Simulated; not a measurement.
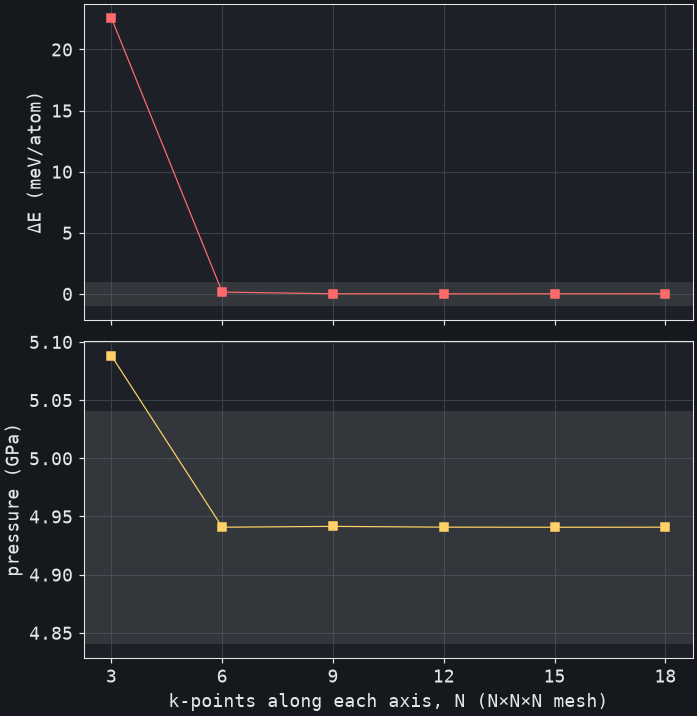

Convergence test: the k-point mesh is varied and all else is held.
- system: NaInO$_{2}$ (R-3m, 4 atoms in the cell)
- method: DFT PBE, scalar-relativistic, plane waves, PAW; cutoff 420 eV, Gaussian smearing of 0.02 eV
ΔE is the free energy less its value at the densest setting, 18×18×18.
Dashed lines or grey bands mark the tolerance: 1 meV/atom and 0.1 GPa.
The atoms sit off their equilibrium sites.

> What is enough for the free energy to 1 meV/atom?

The free energy is within 1 meV/atom of the densest setting's value from 6×6×6 on. It is off by +23 meV/atom at 3×3×3. The system has a gap, so the error falls steeply with the mesh.

> And the pressure, to 0.1 GPa?

The pressure is within 0.1 GPa of the densest setting's value from 6×6×6 on. It is 5.09 GPa at 3×3×3 and 4.94 GPa at 18×18×18.

Cost: 6 timed runs behind this (PBE single point; inputs of 4 atoms) needed 0.91 to 24 s of wall time each (median 7 s), on 2 threads (processor not recorded). The program was a development build.
